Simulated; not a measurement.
C: single-point calculation (part 2 of 2)

The same run, continued: C (slab, 24 atoms in the cell); DFT PBE+D3(BJ), scalar-relativistic, plane waves, PAW, no spin polarisation; cutoff 420 eV, 14×5×1 k-mesh, Gaussian smearing of 0.1 eV. The structure derives from an entry of the Crystallography Open Database. It belongs to a series of runs on one base structure; here: (1 0 1) slab cut from the bulk.

Geometry of the input (Å; fractional positions):
```
2.4650  0.0000  0.0000
-1.2325  7.0685  0.0000
0.0000  0.0000  26.8712
C  0.7717  0.5433  0.2791
C  0.5445  0.0889  0.3170
C  0.8021  0.6041  0.3296
C  0.0597  0.1193  0.3422
C  0.3173  0.6345  0.3548
C  0.0901  0.1801  0.3927
C  0.3477  0.6953  0.4053
C  0.6053  0.2105  0.4180
C  0.8629  0.7257  0.4306
C  0.6357  0.2714  0.4684
C  0.8933  0.7866  0.4811
C  0.1509  0.3018  0.4937
C  0.4085  0.8170  0.5063
C  0.1813  0.3626  0.5442
C  0.4389  0.8778  0.5568
C  0.6965  0.3930  0.5694
C  0.9541  0.9082  0.5820
C  0.7269  0.4538  0.6199
C  0.9845  0.9690  0.6325
C  0.2421  0.4842  0.6452
C  0.4997  0.9994  0.6578
C  0.2725  0.5450  0.6956
C  0.5301  0.0602  0.7083
C  0.7877  0.5754  0.7209
```

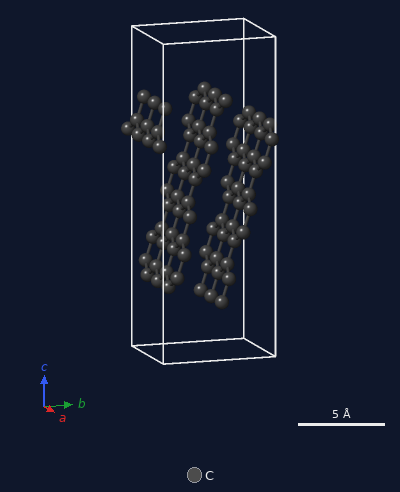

Fig. 1: The input geometry (ball-and-stick view of the 3 × 1 repeat of the cell, with the vacuum cut short, seen slightly off an axis). An atom can appear more than once, as a periodic image.

## What the program printed, continued
```
SCF iter   1: F=—  HF=-6010.186382 eV  |F-HF|=—  |Δ(HF+E_count)|=         —  Δρ=2.73e-2  dr2=8.37e0  ethr=1.77e-3  p=0.038 e·Å  D=1.47e-2 V/Å  ΔV_dip=-0.40 eV  dr2_dipole=7.26e-1  V_vac-E_F(+/−)=7.69/8.09 eV  ⟨swp⟩=11.5  Hψ=16611  notcnv=0  defer=366
efield: sawtooth ramp at fractional position 0.9800 (placed from the atoms, in the widest stretch of the axis that holds none; the zero of the levels goes with the place), width 0.0400; the density the first Hamiltonian is built on has a dipole p = 0.038 e·Å; the dipole correction subtracts the counter field D = 1.47e-2 V/Å, which shifts the + side's vacuum level by -0.40 eV against the − side's; the planar-averaged density in the ramp window peaks in size at 8.5e-5 e/Å³
preconditioner: auto → LDOS  [metal: Δε(μ)=0.006 eV  Ē_g=14.095 eV  σ=0.100 eV  W_gap=0.03  n_scr=68 (ndim 8)  ℏωp=16.8 eV  f_vac=0.479  D(μ)=6.38/eV (n_scr^D=34)  β→1.0]
SCF iter   2: F=—  HF=-6009.873713 eV  |F-HF|=—  |Δ(HF+E_count)|=   3.13e-1  Δρ=2.09e-2  dr2=1.34e1  ethr=1.77e-3  p=0.003 e·Å  D=1.30e-3 V/Å  ΔV_dip=-0.03 eV  dr2_dipole=9.01e0  V_vac-E_F(+/−)=7.44/7.48 eV  ⟨swp⟩=2.1  Hψ=4323  notcnv=0  defer=600  recentre
SCF iter   3: F=—  HF=-6009.676719 eV  |F-HF|=—  |Δ(HF+E_count)|=   1.97e-1  Δρ=9.13e-3  dr2=1.08e0  ethr=1.77e-3  p=0.023 e·Å  D=8.91e-3 V/Å  ΔV_dip=-0.24 eV  dr2_dipole=4.23e-1  V_vac-E_F(+/−)=7.30/7.54 eV  ⟨swp⟩=2.0  Hψ=3479  notcnv=0  defer=556
SCF iter   4: F=—  HF=-6009.637102 eV  |F-HF|=—  |Δ(HF+E_count)|=   3.96e-2  Δρ=5.29e-3  dr2=2.56e-1  ethr=1.13e-3  p=0.014 e·Å  D=5.37e-3 V/Å  ΔV_dip=-0.14 eV  dr2_dipole=1.43e-2  V_vac-E_F(+/−)=7.23/7.38 eV  ⟨swp⟩=1.8  Hψ=2580  notcnv=0  defer=540
SCF iter   5: F=—  HF=-6009.627490 eV  |F-HF|=—  |Δ(HF+E_count)|=   9.61e-3  Δρ=3.14e-3  dr2=1.48e-1  ethr=2.67e-4  p=0.012 e·Å  D=4.52e-3 V/Å  ΔV_dip=-0.12 eV  dr2_dipole=7.14e-2  V_vac-E_F(+/−)=7.12/7.24 eV  ⟨swp⟩=1.3  Hψ=2454  notcnv=0  defer=577
SCF iter   6: F=—  HF=-6009.622563 eV  |F-HF|=—  |Δ(HF+E_count)|=   4.93e-3  Δρ=1.84e-3  dr2=2.20e-2  ethr=1.54e-4  p=0.011 e·Å  D=4.09e-3 V/Å  ΔV_dip=-0.11 eV  dr2_dipole=1.62e-3  V_vac-E_F(+/−)=7.08/7.19 eV  ⟨swp⟩=2.0  Hψ=2277  notcnv=0  defer=577
SCF iter   7: F=—  HF=-6009.620554 eV  |F-HF|=—  |Δ(HF+E_count)|=   2.01e-3  Δρ=1.13e-3  dr2=1.98e-2  ethr=2.30e-5  p=0.011 e·Å  D=4.24e-3 V/Å  ΔV_dip=-0.11 eV  dr2_dipole=4.72e-3  V_vac-E_F(+/−)=7.08/7.20 eV  ⟨swp⟩=2.0  Hψ=3314  notcnv=0  defer=577
SCF iter   8: F=—  HF=-6009.619581 eV  |F-HF|=—  |Δ(HF+E_count)|=   9.73e-4  Δρ=6.97e-4  dr2=5.91e-3  ethr=2.06e-5  p=0.010 e·Å  D=3.97e-3 V/Å  ΔV_dip=-0.11 eV  dr2_dipole=3.34e-4  V_vac-E_F(+/−)=7.09/7.19 eV  ⟨swp⟩=1.0  Hψ=2006  notcnv=0  defer=577
SCF iter   9: F=—  HF=-6009.619018 eV  |F-HF|=—  |Δ(HF+E_count)|=   5.63e-4  Δρ=3.24e-4  dr2=1.39e-3  ethr=6.16e-6  p=0.010 e·Å  D=3.86e-3 V/Å  ΔV_dip=-0.10 eV  dr2_dipole=1.01e-6  V_vac-E_F(+/−)=7.09/7.20 eV  ⟨swp⟩=2.1  Hψ=2371  notcnv=0  defer=578
SCF iter  10: F=—  HF=-6009.618944 eV  |F-HF|=—  |Δ(HF+E_count)|=   7.44e-5  Δρ=2.05e-4  dr2=4.74e-4  ethr=1.45e-6  p=0.011 e·Å  D=4.14e-3 V/Å  ΔV_dip=-0.11 eV  dr2_dipole=7.30e-5  V_vac-E_F(+/−)=7.11/7.22 eV  ⟨swp⟩=2.3  Hψ=3172  notcnv=0  defer=578
SCF iter  11: F=—  HF=-6009.618926 eV  |F-HF|=—  |Δ(HF+E_count)|=   1.81e-5  Δρ=9.07e-5  dr2=7.63e-5  ethr=4.94e-7  p=0.011 e·Å  D=4.18e-3 V/Å  ΔV_dip=-0.11 eV  dr2_dipole=6.87e-8  V_vac-E_F(+/−)=7.11/7.22 eV  ⟨swp⟩=2.4  Hψ=3342  notcnv=0  defer=573
SCF iter  12: F=—  HF=-6009.619029 eV  |F-HF|=—  |Δ(HF+E_count)|=   1.04e-4  Δρ=7.59e-5  dr2=6.21e-5  ethr=7.95e-8  p=0.011 e·Å  D=4.23e-3 V/Å  ΔV_dip=-0.11 eV  dr2_dipole=2.21e-5  V_vac-E_F(+/−)=7.11/7.23 eV  ⟨swp⟩=2.0  Hψ=3025  notcnv=0  defer=572
SCF iter  13: F=—  HF=-6009.619028 eV  |F-HF|=—  |Δ(HF+E_count)|=   1.09e-6  Δρ=4.54e-5  dr2=2.26e-5  ethr=6.46e-8  p=0.011 e·Å  D=4.26e-3 V/Å  ΔV_dip=-0.11 eV  dr2_dipole=8.31e-6  V_vac-E_F(+/−)=7.12/7.23 eV  ⟨swp⟩=2.4  Hψ=3136  notcnv=0  defer=572
SCF iter  14: F=—  HF=-6009.619030 eV  |F-HF|=—  |Δ(HF+E_count)|=   2.52e-6  Δρ=2.31e-5  dr2=4.84e-6  ethr=2.35e-8  p=0.011 e·Å  D=4.30e-3 V/Å  ΔV_dip=-0.12 eV  dr2_dipole=7.68e-7  V_vac-E_F(+/−)=7.12/7.23 eV  ⟨swp⟩=2.4  Hψ=3138  notcnv=0  defer=572
SCF iter  15: F=—  HF=-6009.619031 eV  |F-HF|=—  |Δ(HF+E_count)|=   2.77e-7  Δρ=1.29e-5  dr2=1.19e-6  ethr=5.04e-9  p=0.011 e·Å  D=4.31e-3 V/Å  ΔV_dip=-0.12 eV  dr2_dipole=3.44e-8  V_vac-E_F(+/−)=7.12/7.23 eV  ⟨swp⟩=2.1  Hψ=3175  notcnv=0  defer=572
SCF iter  16: F=—  HF=-6009.619031 eV  |F-HF|=—  |Δ(HF+E_count)|=   1.59e-7  Δρ=4.80e-6  dr2=1.47e-7  ethr=1.24e-9  p=0.011 e·Å  D=4.31e-3 V/Å  ΔV_dip=-0.12 eV  dr2_dipole=2.53e-9  V_vac-E_F(+/−)=7.12/7.23 eV  ⟨swp⟩=2.0  Hψ=3261  notcnv=0  defer=572
SCF iter  17: F=-6009.619031 eV  HF=-6009.619031 eV  |F-HF|=1.57e-7  |Δ(HF+E_count)|=   7.50e-8  Δρ=1.32e-6  dr2=1.33e-8  ethr=1.04e-10  p=0.011 e·Å  D=4.32e-3 V/Å  ΔV_dip=-0.12 eV  dr2_dipole=4.96e-10  V_vac-E_F(+/−)=7.12/7.23 eV  ⟨swp⟩=28.0  Hψ=19093  notcnv=0
SCF 1 converged in 17 iterations: F = -6009.619031 eV  dr2 = 1.33e-8
  greatest PAW one-centre occupation: 0.718 electrons in one spin orbital (limit 2), on the C atom at site 0 (counted from 0), in its partial waves of l = 0
SCF converged after 17 iterations
Free energy (F): -6009.619031 eV
Harris-Foulkes:  -6009.619031 eV  (|F-HF|=1.57e-7)
Internal energy: -6009.567658 eV  (E = F + TS)
E sigma→0 (E₀):  -6009.593345 eV
Entropy (-TS):   -0.051373 eV (-2.141 meV/atom)
Fermi energy:    -0.840435 eV
Dipole field:    D = 0.004335 V/Å  (p = 0.011215 e·Å, saw-weighted, corrected)
Work function:   Φ+ = 7.1154 eV   Φ− = 7.2319 eV
Levels:          The Fermi level and band energies are counted from a zero that moves with the ramp; work functions are not
--- Per-component energies (eV) ---
  E_band       = -891.091742
  E_kinetic    = 2140.985790
  E_local      = -66552.905773  (includes V_loc(G=0)·N_el)
  E_nonlocal   = 658.585310
  E_hartree    = 32214.492915
  E_xc         = -1139.675790
  E_vxc        = -1409.517926  (∫ρ·V_xc dr)
  E_paw        = -2379.437712  (= ΣΔE_a)
  E_vpaw       = -157.141763  (= ΣTr[D̂ρ^β])
  E_aug_tail   = 0.000165  (compensation charges beyond the density's cutoff)
  E_efield     = 0.000024  (sawtooth field / dipole correction)
  E_vefield    = -0.070521  (∫n·V_field dr)
  E_ewald      = 29051.674674
  E_disp       = -3.287261  (pairwise vdW)
  E_smearing   = -0.051373  (= −TS)
  E_closure    = -0.000000  (closes the sum)
  Σ components = -6009.619031   (vs F -6009.619031, Δ=0.00e0)
--- Forces (eV/Å), atoms counted from 1 ---
  atom   1  C      0.00000165     0.30807214     1.29126700
  atom   2  C      0.00002449     0.60432200     1.72245361
  atom   3  C      0.00002081    -0.55503114    -1.60460715
  atom   4  C     -0.00002602    -0.69676063    -2.53559992
  atom   5  C     -0.00001888     0.22089161     0.64167918
  atom   6  C      0.00003136     0.20087471     0.84286114
  atom   7  C      0.00001259    -0.11274372    -0.38899551
  atom   8  C     -0.00003243    -0.05206889    -0.14863754
  atom   9  C     -0.00001112     0.08132133     0.26063254
  atom  10  C      0.00003360     0.04888631     0.08228955
  atom  11  C      0.00000727    -0.07249254    -0.24461111
  atom  12  C     -0.00003237    -0.00934801    -0.02151769
  atom  13  C     -0.00000806     0.06904819     0.23152746
  atom  14  C      0.00003088     0.00781590     0.01263185
  atom  15  C      0.00000572    -0.08035627    -0.26052856
  atom  16  C     -0.00003290     0.01616161    -0.07280393
  atom  17  C     -0.00000723     0.12845050     0.35015962
  atom  18  C      0.00002914     0.04513210     0.13107836
  atom  19  C      0.00000972    -0.19047106    -0.66374591
  atom  20  C     -0.00003102    -0.36122215    -0.71897948
  atom  21  C     -0.00001178     0.45501991     1.59527115
  atom  22  C      0.00002997     0.75820330     2.52704067
  atom  23  C      0.00000069    -0.41564503    -1.15320341
  atom  24  C     -0.00002660    -0.39805822    -1.87567436
  max |Σ_I F_I| component: 1.24e-5 eV/Å
--- Stress (GPa, compression-positive) ---
       -0.982568      -0.000059      -0.000025
       -0.000059      -0.495680      -0.343229
       -0.000025      -0.343229      -1.398288
  P = ⅓ Tr σ = -0.9588 GPa (-9.588 kbar)
--- Band table (eV; the first three rows and the last of 36) ---
  k-point 0: bands = ["-20.2999", "-20.0243", "-19.7183", "-19.4842", "-18.8647", "-18.6735", "-17.7611", "-17.5911", "-16.4415", "-16.2770", "-15.2347", "-14.1168", "-12.7903", "-12.7630", "-10.8456", "-10.8140", "-9.0898", "-8.7637", "-8.7315", "-8.3611", "-7.3351", "-7.2378", "-7.0770", "-7.0550", "-6.7425", "-6.6934", "-6.6048", "-6.5386", "-6.5157", "-6.1599", "-5.8076", "-5.7824", "-5.7417", "-5.0796", "-4.9606", "-4.9566", "-4.8698", "-4.7397", "-4.4586", "-4.1901", "-4.1626", "-3.9538", "-3.8556", "-3.4338", "-3.1134", "-2.9792", "-0.9995", "-0.7608", "-0.7435", "-0.5124", "1.6201", "2.4060", "3.3397", "3.7278", "3.7368", "3.8016", "4.5588", "4.6840", "5.2662", "5.7695", "5.9694", "6.0575", "6.6448", "6.6539", "6.6826", "6.9035", "6.9585", "7.0125", "7.2153", "7.2880", "7.4130", "7.4336"]
  k-point 1: bands = ["-20.2756", "-20.0520", "-19.6981", "-19.5066", "-18.8524", "-18.6864", "-17.7595", "-17.5920", "-16.4471", "-16.2702", "-15.2352", "-14.1146", "-12.8194", "-12.7327", "-10.8695", "-10.7896", "-8.9555", "-8.7793", "-8.7148", "-8.2369", "-7.4950", "-7.2171", "-7.0842", "-7.0476", "-6.9037", "-6.7458", "-6.6051", "-6.5438", "-6.5104", "-6.1340", "-5.8734", "-5.8088", "-5.7407", "-5.0713", "-4.9609", "-4.9519", "-4.8698", "-4.7405", "-4.5087", "-4.1899", "-4.1627", "-3.9181", "-3.8557", "-3.3978", "-3.1011", "-2.9727", "-1.0097", "-0.8134", "-0.6713", "-0.5037", "1.6703", "2.3887", "3.4207", "3.7277", "3.8016", "4.0669", "4.5657", "4.9336", "5.3414", "5.9495", "6.0552", "6.2940", "6.5655", "6.6335", "6.7684", "6.9044", "6.9910", "7.0467", "7.1505", "7.3147", "7.4084", "7.5128"]
  k-point 2: bands = ["-20.2112", "-20.1222", "-19.6457", "-19.5626", "-18.8260", "-18.7138", "-17.7564", "-17.5940", "-16.4550", "-16.2603", "-15.2359", "-14.1109", "-12.8430", "-12.7071", "-10.8906", "-10.7678", "-8.7954", "-8.7009", "-8.5745", "-8.0314", "-7.8908", "-7.3765", "-7.0918", "-7.0397", "-6.9334", "-6.7488", "-6.6021", "-6.5497", "-6.5042", "-6.4047", "-5.8102", "-5.7641", "-5.7390", "-5.1817", "-4.9641", "-4.9610", "-4.8695", "-4.7417", "-4.4835", "-4.1895", "-4.1629", "-3.9230", "-3.8557", "-3.3361", "-3.0802", "-2.9575", "-1.0275", "-0.8630", "-0.6074", "-0.4707", "1.7418", "2.3809", "3.5444", "3.7277", "3.8017", "4.4936", "5.0141", "5.4088", "5.8364", "6.2872", "6.3514", "6.4180", "6.5049", "6.5949", "6.7905", "6.8578", "6.9047", "6.9611", "7.0361", "7.1604", "7.2583", "7.3185"]
  k-point 35: bands = ["-15.9863", "-15.9456", "-15.8505", "-15.8068", "-15.4911", "-15.4589", "-15.3898", "-15.3415", "-15.0119", "-14.5874", "-14.5603", "-13.9936", "-13.4016", "-13.3797", "-13.3171", "-13.2907", "-12.2883", "-12.2750", "-12.1688", "-12.1550", "-11.4386", "-11.4045", "-10.1968", "-10.1696", "-9.0279", "-8.9209", "-8.8938", "-8.8696", "-7.9773", "-7.7856", "-7.7725", "-7.7337", "-7.3776", "-4.0256", "-3.8021", "-3.6286", "-3.4233", "-3.2886", "-3.1323", "-3.0433", "-2.9099", "-2.8223", "-2.3125", "-2.1692", "-2.1052", "-2.0437", "-1.7745", "-1.7388", "-1.1658", "-1.1417", "0.0532", "0.0687", "0.9560", "1.0491", "1.2729", "1.4292", "1.5785", "1.7333", "1.8817", "1.9382", "2.1733", "3.1755", "3.2203", "7.0660", "7.2585", "7.3498", "7.5319", "8.4897", "9.0230", "9.1069", "9.2194", "9.4626"]
```

## Results in brief

| quantity | value |
| --- | --- |
| outcome | converged |
| electrons treated | 96 |
| free energy | −6009.6190 eV |
| work function, top face | 7.12 eV |
| work function, bottom face | 7.23 eV |
| Fermi energy | −0.840 eV |
| gap on the k-point mesh | none (metallic) |
| work function (upper face) | 7.12 eV |
| largest force (length of the vector) | 2.638 eV/Å |
| hardware | 2 threads of AMD EPYC (Zen 5), 32 GiB of memory available, shared host |
| wall time | 36 s (CPU time 71 s) |
| peak memory | 1.3 GiB |

## Remarks

The program warns: the k-point mesh lowers the symmetry that the run can use.
